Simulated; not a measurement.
**AlAs: Se on an As site**

A defect calculation: Se on an As site in AlAs, supercell of 12 sites, in the charges +1, 0, -1.

Computed with an electronic-structure code (DFT PBE, scalar-relativistic, plane waves, PAW, unless a step's input says otherwise).

5 further runs of the same task are left out: 1 that didn't finish, 4 set aside as unsound or not needed.

## Step 1: Starting point

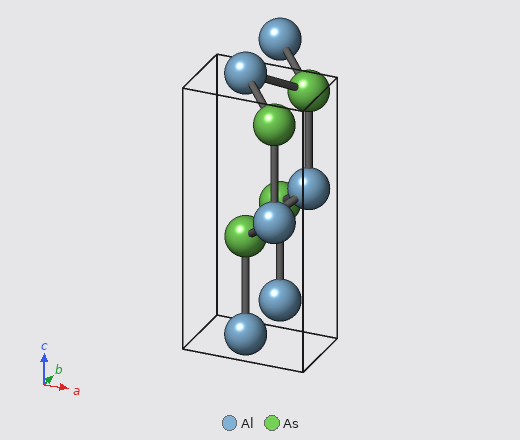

The starting structure, seen slightly off an axis (aluminium light blue, arsenic green). 1×2×1 cells are drawn. Atoms on the faces are drawn again on the opposite ones.

Coordinates:

```cif
data_structure
_symmetry_space_group_name_H-M 'P6_3mc'
_symmetry_Int_Tables_number 186
_cell_length_a 4.0417
_cell_length_b 4.0417
_cell_length_c 6.6412
_cell_angle_alpha 90.000
_cell_angle_beta 90.000
_cell_angle_gamma 120.000
_cell_volume 93.95
loop_
_atom_site_label
_atom_site_type_symbol
_atom_site_symmetry_multiplicity
_atom_site_Wyckoff_symbol
_atom_site_fract_x
_atom_site_fract_y
_atom_site_fract_z
_atom_site_occupancy
Al1 Al 2 b 0.33333 0.66667 0.00070 1
As1 As 2 b 0.33333 0.66667 0.37530 1
```

It goes back to an entry of the Materials Project, which need not be the stable form.

This cell was relaxed beforehand with the same method: volume 23.49 Å³/atom, gap on the mesh 1.70 eV.

The host's static dielectric tensor, from an earlier linear-response run, has a mean of 11.51.

The perfect supercell (rows 0 0 -1; -1 -2 0; -1 1 0 in vectors of this cell) was computed beforehand with the same settings: E(σ→0) = -32367.5865 eV for 12 atoms, gap 2.06 eV on its own mesh.

## Step 2: The defect cell

The atom at (0.625, 0.333, 0.333) of the supercell is replaced. The other atoms start on their ideal sites. Its neighbours are 3 Al at 2.48 Å, 1 Al at 2.49 Å.

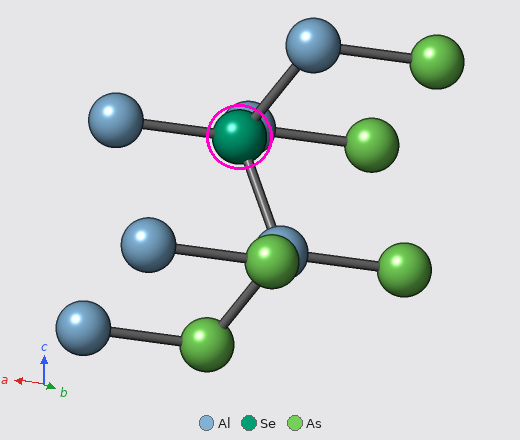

The defect cell at the start, seen from a free direction (aluminium light blue, selenium teal, arsenic green). The defect atom is ringed. Each atom of the cell is drawn once, in a box centred on the defect.

## Step 3: Relaxing the defect, charge 0

File input.yaml:

```yaml
crystal:
  lattice:
    - [0.0, 0.0, -6.6411715163]
    - [0.0, -7.0003498317, 0.0]
    - [-6.0624807896, 3.5001749158, 0.0]
  atoms:
    - { symbol: Al, position: [0.9993048796, 0.3333333333, 0.3333333333], spin: 0.2 }
    - { symbol: Al, position: [0.9993048796, 0.0, 0.6666666667] }
    - { symbol: Al, position: [0.9993048796, 0.6666666667, 0.0] }
    - { symbol: Al, position: [0.4993048796, 0.3333333333, 0.0], spin: 0.2 }
    - { symbol: Al, position: [0.4993048796, 0.0, 0.3333333333], spin: 0.2 }
    - { symbol: Al, position: [0.4993048796, 0.6666666667, 0.6666666667], spin: 0.2 }
    - { symbol: Se, position: [0.6246951204, 0.3333333333, 0.3333333333], spin: 0.2 }
    - { symbol: As, position: [0.6246951204, 0.0, 0.6666666667] }
    - { symbol: As, position: [0.6246951204, 0.6666666667, 0.0] }
    - { symbol: As, position: [0.1246951204, 0.3333333333, 0.0] }
    - { symbol: As, position: [0.1246951204, 0.0, 0.3333333333] }
    - { symbol: As, position: [0.1246951204, 0.6666666667, 0.6666666667] }
  host:
    lattice:
      - [4.0416538597, 0.0, 0.0]
      - [-2.0208269299, 3.5001749158, 0.0]
      - [0.0, 0.0, 6.6411715163]
    atoms:
      - { symbol: Al, position: [0.3333333333, 0.6666666667, 0.0006951204] }
      - { symbol: Al, position: [0.6666666667, 0.3333333333, 0.5006951204] }
      - { symbol: As, position: [0.3333333333, 0.6666666667, 0.3753048796] }
      - { symbol: As, position: [0.6666666667, 0.3333333333, 0.8753048796] }
basis:
  ecutwfc: 420
  xc_grid: 2
kpoints:
  mp_grid: { grid: [2, 3, 3], shift: [0.5, 0.0, 0.0] }
hamiltonian:
  xc: pbe
scf:
  occupations: { method: gaussian, width: 0.01 }
output:
  forces: true
  stress: false
  eigenvalues: true
  populations: true
  charged_corrections:
    defect_position: [0.62469512, 0.33333333, 0.33333333]
    epsilon: [[11.246, 0.0, 0.0], [0.0, 11.246, 0.0], [0.0, 0.0, 12.0316]]
magnetization:
  spin_polarized: true
relax:
  adjacent_minimum: "off"
  f_tol: 0.025
  max_steps: 45
```

Started as:

```sh
dft run input.yaml --threads 4 --pin off --max-ram 8192MiB --backend cpu --events-out ev --progress --plain --runs-dir out
```

Log (excerpt; [...] marks lines left out):

```text
Warning: RAYON_NUM_THREADS=4 ignored (pool sized by the plan → 4); use --threads N
[...]
Pseudopotentials: kind: paw
Pseudopotential: Al, paw, valence charge 3, recommended cutoff 420 eV (normal), Al.paw
Pseudopotential: Se, paw, valence charge 16, recommended cutoff 420 eV (normal), Se.paw
Pseudopotential: As, paw, valence charge 15, recommended cutoff 420 eV (normal), As.paw
Functional definition: PBE
[...]
Crystal: 12 atoms, lattice volume = 281.848 Å³
Basis set: ecut = 420 eV, 5477 PW (Γ), exchange–correlation on 90×96×96 points (8 copies of the dense FFT grid, shifted against one another)
Bands: 67, of which v1, the nominal top of the filled ones, is band 55 counted from 1 (54 counted from 0)
Symmetry: 6 space group operations
Space group: P31m (ITA 157), of the structure as read, at distance tolerance 6.6e-5 Å
Magnetic group: BNS 157.53 (UNI 1283), of the structure as read, at distance tolerance 6.6e-5 Å
k-points: 4 of 18 (time reversal used)
[...]
Starting moments: Σ|m| = 1 μB on 5 of 12 sites
[...]
SCF iter   1: F=—  HF=-32984.633475 eV  |F-HF|=—  |Δ(HF+E_count)|=         —  Δρ=2.49e-2 (↑2.49e-2 ↓2.23e-2)  dr2=1.68e1  dr2_m=6.58e-2  M=0.111 μB ∫|m|=0.203 μB  β_m=0.30  ethr=3.10e-3  ⟨swp⟩=6.5  Hψ=2120  notcnv=0  defer=2
[...]
spin=Collinear: Resta preconditioning applied to the charge; magnetization (m = ρ↑ − ρ↓) channel mixes plain (no charge-response kernel on spin).
[...]
spin=Collinear: Kerker preconditioning applied to the charge; magnetization (m = ρ↑ − ρ↓) channel mixes plain (no charge-response kernel on spin).
[...]
spin-set hold released at iteration 7 (site moments contracting): the magnetisation degrees of freedom join the quasi-Newton model from the next iteration; the mixer history was flushed
[...]
relax step   1: F+E_penalty+E_count = -32979.84256224 eV  Δ(F+E_penalty+E_count) = +0.000e0 eV  max|allowed force component| = 6.336e-1 eV/Å  Δτ_max = 0.0000 Å  (13 SCF iters, dr2 threshold 1.56e-5 eV, accepted)
[...]
Starting moments: Σ|m| = 1 μB on 5 of 12 sites; this step starts from the density that it was given
[...]
spin=Collinear: Resta preconditioning applied to the charge; magnetization (m = ρ↑ − ρ↓) channel mixes plain (no charge-response kernel on spin).
[...]
SCF iter   5: F=-32979.929951 eV  HF=-32979.929948 eV  |F-HF|=3.07e-6  |Δ(HF+E_count)|=   6.16e-7  Δρ=1.65e-5 (↑1.61e-5 ↓1.65e-5)  dr2=3.37e-6  dr2_m=1.04e-8  M=0.111 μB ∫|m|=0.119 μB  ethr=1.56e-8  ⟨swp⟩=3.8  Hψ=1739  notcnv=0
```

## Step 4: The output, continued: Se on a As site (b), charge +0, atoms relaxed at the host's cell

Output, continued (excerpt; [...] marks lines left out):

```text
[...]
relax step   2: F+E_penalty+E_count = -32979.92995072 eV  Δ(F+E_penalty+E_count) = -8.739e-2 eV  max|allowed force component| = 8.637e-2 eV/Å  Δτ_max = 0.0671 Å  (5 SCF iters, dr2 threshold 2.51e-5 eV, accepted)
[...]
relax step   3: F+E_penalty+E_count = -32979.93187879 eV  Δ(F+E_penalty+E_count) = -1.928e-3 eV  max|allowed force component| = 6.062e-3 eV/Å  Δτ_max = 0.0123 Å  (7 SCF iters, accepted)
SCF converged after 7 iterations
Magnetization: 0.1111 μB (54.5555 up, 54.4445 down)
Absolute magnetization: 0.1184 μB (∫|ρ↑−ρ↓|, with the PAW one-centre terms)
Spin contamination: 0.0000 ħ² per cell (⟨S²⟩ above its minimum at these occupations)
[...]
Free energy (F): -32979.931879 eV
[...]
E sigma→0 (E₀):  -32979.931565 eV
Entropy (-TS):   -0.000627 eV (-0.052 meV/atom)
Fermi energy:    7.975132 eV
[...]
--- Forces (eV/Å), atoms counted from 1 ---
[...]
    - { symbol: As, position: [0.6271475089209468, 0.0, 0.6666666666666666] }
    - { symbol: As, position: [0.6271475089209468, 0.6666666666666667, 5.340617146381751e-20] }
    - { symbol: As, position: [0.12283187258125793, 0.33333333333333337, -0.0007657826519527741] }
    - { symbol: As, position: [0.12283187258125793, -0.0007657826519527899, 0.33333333333333326] }
    - { symbol: As, position: [0.12283187258125793, 0.6674324493186194, 0.6674324493186193] }
--- Löwdin populations: 12 sites ---
  site symbol       q [e]    m [muB]
     0     Al      2.6244     0.0094
     1     Al      2.6171     0.0117
     2     Al      2.6171     0.0117
     3     Al      2.6475     0.0205
     4     Al      2.6475     0.0205
     5     Al      2.6475     0.0205
     6     Se     16.1505     0.0003
     7     As     15.3346     0.0052
     8     As     15.3346     0.0052
     9     As     15.3401    -0.0004
    10     As     15.3401    -0.0004
    11     As     15.3401    -0.0004
  spilling = 0.003291 (of n_electrons = 109.000000)
```

It took 33 s on 4 threads of Arm Neoverse N1, shared host; peak memory 0.75 GiB.

The steps of the relaxation:

```csv
step,energy from step 1 (eV/cell),largest force component (eV/Å)
1,0.0000,0.6336
2,-0.0874,0.0864
3,-0.0893,0.0061
```

Step 1 is the start.

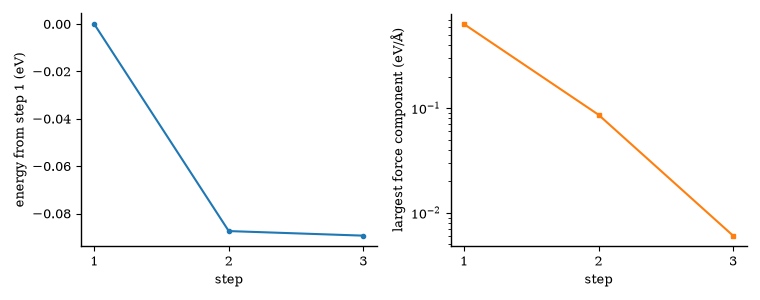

How energy and force went from step to step.

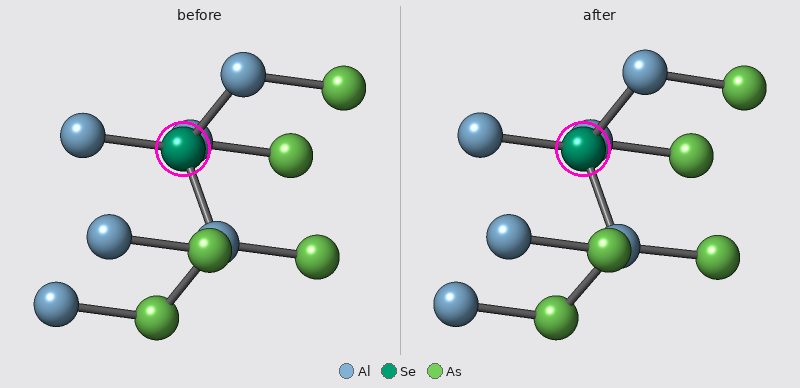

Before and after, at one scale. Each atom of the cell is drawn once, at one copy chosen for all pictures, so bonds across the cell's faces may be missing.

The largest move, 0.08 Å, is shared by several atoms, Al5 among them.

The cell's moment is 0.11 μB; within the atoms' spheres the largest parts sit on no single atom.

## Step 5: Changing settings: mp_grid.shift [0.5, 0.5, 0.5], n_extra_bands 2, accuracy high

File input.yaml:

```yaml
crystal:
  lattice:
    - [0.0, 0.0, -6.6411715163]
    - [0.0, -7.0003498317, 0.0]
    - [-6.0624807896, 3.5001749158, 0.0]
  atoms:
    - { symbol: Al, position: [1.0087257503, 0.3333333333, 0.3333333333], spin: 0.2 }
    - { symbol: Al, position: [1.0006847782, 0.0, 0.6666666667] }
    - { symbol: Al, position: [1.0006847782, 0.6666666667, 0.0] }
    - { symbol: Al, position: [0.495695116, 0.3333333333, -0.0102249753], spin: 0.2 }
    - { symbol: Al, position: [0.495695116, -0.0102249753, 0.3333333333], spin: 0.2 }
    - { symbol: Al, position: [0.495695116, 0.676891642, 0.676891642], spin: 0.2 }
    - { symbol: Se, position: [0.6240287098, 0.3333333333, 0.3333333333], spin: 0.2 }
    - { symbol: As, position: [0.6271475089, 0.0, 0.6666666667] }
    - { symbol: As, position: [0.6271475089, 0.6666666667, 0.0] }
    - { symbol: As, position: [0.1228318726, 0.3333333333, -0.0007657827] }
    - { symbol: As, position: [0.1228318726, -0.0007657827, 0.3333333333] }
    - { symbol: As, position: [0.1228318726, 0.6674324493, 0.6674324493] }
  host:
    lattice:
      - [4.0416538597, 0.0, 0.0]
      - [-2.0208269299, 3.5001749158, 0.0]
      - [0.0, 0.0, 6.6411715163]
    atoms:
      - { symbol: Al, position: [0.3333333333, 0.6666666667, 0.0006951204] }
      - { symbol: Al, position: [0.6666666667, 0.3333333333, 0.5006951204] }
      - { symbol: As, position: [0.3333333333, 0.6666666667, 0.3753048796] }
      - { symbol: As, position: [0.6666666667, 0.3333333333, 0.8753048796] }
basis:
  ecutwfc: 420
  xc_grid: 2
kpoints:
  mp_grid: { grid: [2, 3, 3], shift: [0.5, 0.5, 0.5] }
hamiltonian:
  xc: pbe
scf:
  occupations: { method: gaussian, width: 0.01 }
  n_extra_bands: 2
output:
  forces: true
  eigenvalues: true
magnetization:
  spin_polarized: true
accuracy: high
```

Started as:

```sh
dft run input.yaml --threads 4 --pin off --max-ram 8192MiB --backend cpu --events-out ev --progress --plain --runs-dir out
```

Log (excerpt; [...] marks lines left out):

```text
Warning: crystal.symmetry: narrowed to the stabiliser of the k-point mesh — unitary ops 6 → 2; excluded 4 operations that carry a point of the 2×3×3 mesh (shift [0.5, 0.5, 0.5]) off the mesh (the run samples exactly the mesh kpoints.mp_grid names, as under crystal.symmetry.detect: false, [...]
Warning: the band count 57 (scf.n_extra_bands) hosts the net moment |M| = 1.0000 μB (N_el = 109) but caps the reachable moment at 2·n_bands − N_el = 5.0000 μB, below the 67 bands that the automatic rule leaves for it — a moment growing past the seed, or the majority channel's smearing [...]
Warning: RAYON_NUM_THREADS=4 ignored (pool sized by the plan → 4); use --threads N
scf.n_extra_bands = 2 over 55 filled bands (N_el = 109.0): the run solves 57 bands
[...]
Pseudopotentials: kind: paw
Pseudopotential: Al, paw, valence charge 3, recommended cutoff 420 eV (normal), Al.paw
Pseudopotential: Se, paw, valence charge 16, recommended cutoff 420 eV (normal), Se.paw
Pseudopotential: As, paw, valence charge 15, recommended cutoff 420 eV (normal), As.paw
Functional definition: PBE
[...]
Crystal: 12 atoms, lattice volume = 281.848 Å³
[...]
spin-set hold released at iteration 6 (site moments contracting): the magnetisation degrees of freedom join the quasi-Newton model from the next iteration; the mixer history was flushed
[...]
SCF iter  14: F=-32979.890004 eV  HF=-32979.890004 eV  |F-HF|=9.46e-11  |Δ(HF+E_count)|=   4.97e-9  Δρ=1.40e-7 (↑1.40e-7 ↓1.37e-7)  dr2=5.06e-10  dr2_m=8.48e-12  M=0.327 μB ∫|m|=0.337 μB  ethr=3.92e-12  ⟨swp⟩=3.0  Hψ=1737  notcnv=0
[...]
SCF converged after 14 iterations
Magnetization: 0.3274 μB (54.6637 up, 54.3363 down)
Absolute magnetization: 0.3367 μB (∫|ρ↑−ρ↓|, with the PAW one-centre terms)
Spin contamination: 0.0005 ħ² per cell (⟨S²⟩ above its minimum at these occupations)
[...]
Free energy (F): -32979.890004 eV
[...]
E sigma→0 (E₀):  -32979.889953 eV
Entropy (-TS):   -0.000103 eV (-0.009 meV/atom)
Fermi energy:    7.989666 eV
[...]
--- Forces (eV/Å), atoms counted from 1 ---
  atom   1  Al     0.03355778     0.01937459    -0.06191588
  atom   2  Al     0.01070879     0.01500490     0.07894708
  atom   3  Al     0.01834902     0.00177164     0.07894708
  atom   4  Al     0.01225854    -0.01358111     0.10461932
  atom   5  Al    -0.00563232     0.01740676     0.10461932
  atom   6  Al    -0.05998769    -0.03463391     0.09798448
  atom   7  Se     0.05493723     0.03171803     0.01908590
  atom   8  As    -0.00550154     0.04177846    -0.10061016
[...]
--- Band table (eV; the first three rows and the last of 12) ---
[...]
```

It took 17 s on 4 threads of Arm Neoverse N1, shared host; peak memory 0.79 GiB.

```csv
run,ending,energy change,gap (eV),abs. moment (μB),force (eV/Å),cycles,time
step 3,converged,0,0.00,0.12,0.01,-,33 s
variant,converged,+3.5 meV/atom,0.00,0.34,0.12,14,17 s
```

Changing the k-point mesh, band count and accuracy level moves the energy by +3.5 meV/atom, and the absolute moment goes from 0.12 to 0.34 μB and the largest force goes from 0.01 to 0.12 eV/Å.

(Continued in part 2 of 2.)
